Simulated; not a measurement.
ZnNi: several calculations on one system

## 1. Relaxation

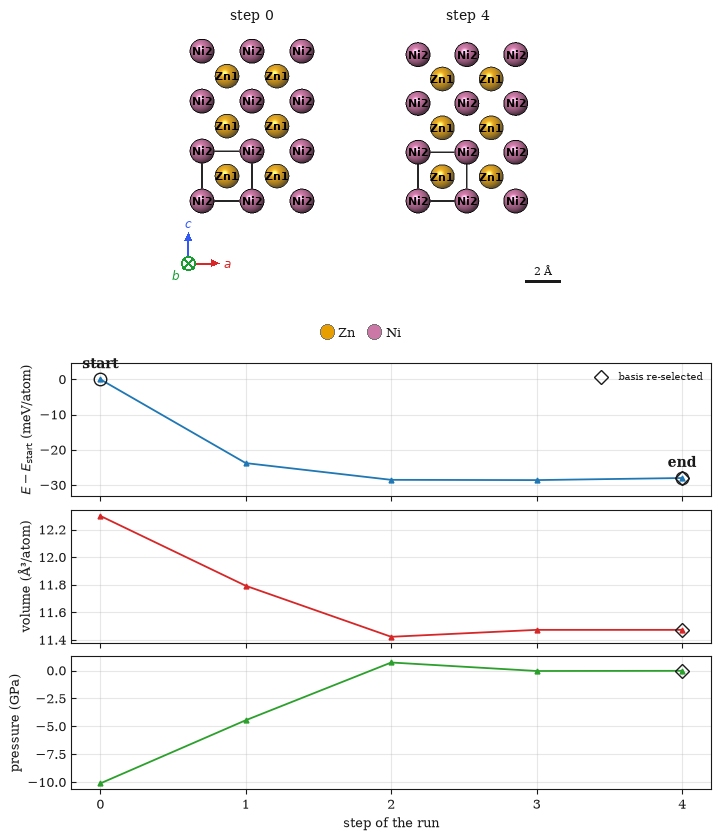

First and last geometry of a relaxation of solid ZnNi (set up in Pm-3m) (coarse preliminary run), with the history of the run. The picture is a spheres-only view of the cell of the calculation, repeated 2 × 1 × 3 with one cell outlined, seen along the b axis.

Theory: DFT PBEsol, scalar-relativistic, plane waves, PAW. Settings: plane-wave cutoff 420 eV; k-point mesh 8 × 8 × 8; occupations gaussian; smearing width 0.1 eV; collinear spin; cell and atoms relaxed; force threshold 0.05 eV/Å; at most 80 steps.

### Did the run converge, and what did it change?

It converged. After 3 accepted moves (4 points after the start) the energy has fallen by 28.0 meV per atom. All forces vanish by symmetry, so only the cell relaxes. Pressure: −10.11 GPa at the start and −0.02 GPa at the end. At 1 point the geometry stayed and the basis and grid were re-selected for the new cell (energy shift of 0.6 meV per atom at most each time). No atom moves by more than 0.005 Å relative to the cell. The drawn cell changes as follows: a = b = c 2.908 → 2.842 Å (−2.3 %); the volume changes by −6.7 %. Some distances before and after: Zn1–Ni2 2.519 → 2.461 Å. The space group stays Pm-3m (No. 221). The program noted that the starting moments weren't kept. The run took 19 s on 1 thread of Arm Neoverse V1 (shared host), peak memory 0.32 GiB.

## 2. Relaxation

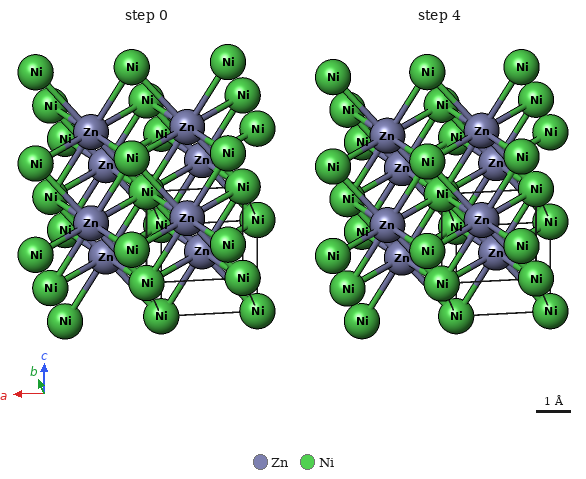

The structure of solid ZnNi (set up in Pm-3m) (coarse preliminary run) before (left) and after (right) a relaxation, at one scale.

A ball-and-stick model of the cell of the calculation, repeated 2 × 2 × 2 with one cell outlined, seen from a free direction.

Level of theory: DFT r2SCAN, scalar-relativistic, plane waves, PAW. Settings: plane-wave cutoff 500 eV; k-point mesh 8 × 8 × 8; occupations gaussian; smearing width 0.1 eV; collinear spin; cell and atoms relaxed; force threshold 0.05 eV/Å; at most 80 steps.

Summarise the run.

Answer. After 3 accepted moves (4 points after the start) the energy has fallen by 21.9 meV per atom. All forces vanish by symmetry, so only the cell relaxes. The pressure goes from −9.00 to −0.07 GPa. At 1 point the geometry stayed and the basis and grid were re-selected for the new cell (energy shift of 0.4 meV per atom at most each time). No atom moves by more than 0.005 Å relative to the cell. The drawn cell changes as follows: a = b = c 2.908 → 2.850 Å (−2.0 %); the volume changes by −5.9 %. Near-neighbour distances that change, for instance: Ni–Zn 2.519 → 2.468 Å. The space group stays Pm-3m (No. 221). Cost: 36 s on 1 thread of Arm Neoverse V2 (shared host), peak memory 0.38 GiB.

## 3. A change

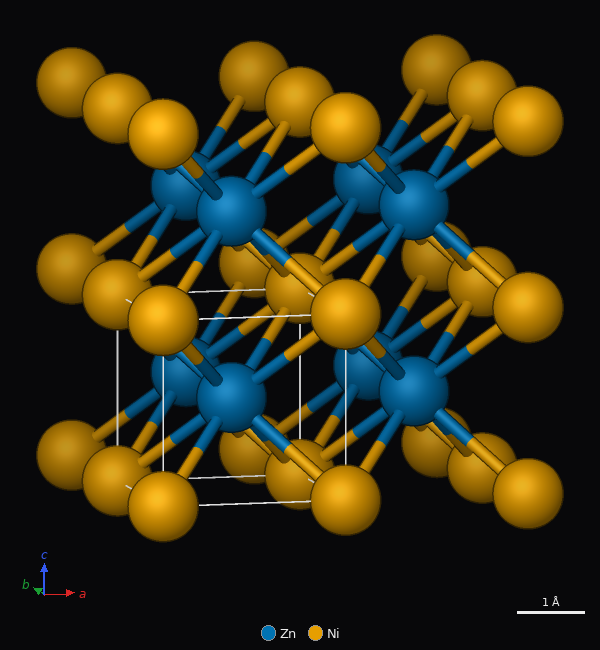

Reference structure: a crystal of ZnNi (set up in Pm-3m). Style: ball-and-stick. Shown: the cell of the calculation, repeated 2 × 2 × 2 with one cell outlined, slightly off an axis.

Method: DFT PBEsol, scalar-relativistic, plane waves, PAW. Settings: plane-wave cutoff 420 eV; k-point mesh 14 × 14 × 14; occupations gaussian; smearing width 0.1 eV; no spin polarisation.

The variant: All lengths are scaled by −4.2 % (volume −12.0 %), the atoms keeping their fractional coordinates. No relaxation follows.

Input file:
```yaml
crystal:
  lattice:
    - [2.7231012041, 0.0, 0.0]
    - [0.0, 2.7231012041, 0.0]
    - [0.0, 0.0, 2.7231012041]
  atoms:
    - { symbol: Zn, position: [0.5, 0.5, 0.5] }
    - { symbol: Ni, position: [0.0, 0.0, 0.0] }
basis:
  ecutwfc: 420
kpoints:
  mp_grid: { grid: [14, 14, 14] }
hamiltonian:
  xc: pbesol
scf:
  occupations: { method: gaussian, width: 0.1 }
output:
  forces: true
  stress: true
  eigenvalues: true
```

Launched with:
```bash
dft run input.yaml --threads 1 --pin off --max-ram 2560MiB --backend cpu --events-out ev --progress --plain --runs-dir out
```

Question: Predict the response.

Answer: Among the bonded contacts that change: Ni–Zn 2.461 → 2.358 Å. The space group stays Pm-3m (No. 221). Energy change: +114 meV per atom. Pressure: 0.0 GPa before, 30.0 GPa after. All forces vanish by symmetry.

Drawn alike, the variant:

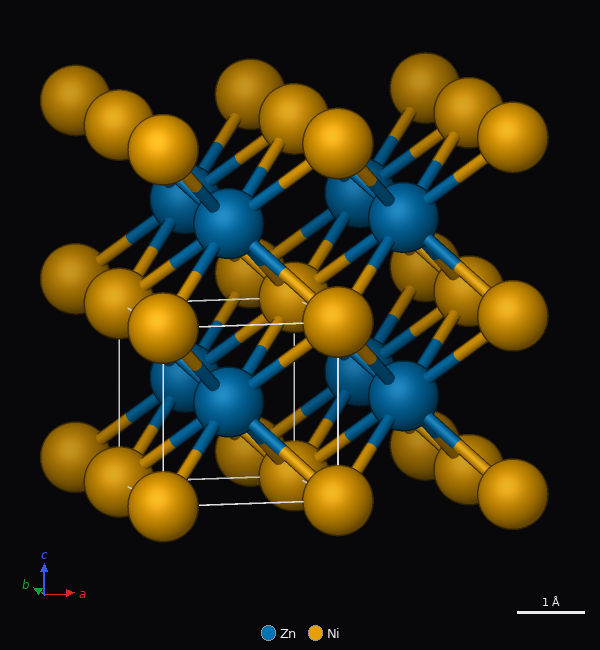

Limits of the set-up: an element that often carries a moment was run without spin polarisation.
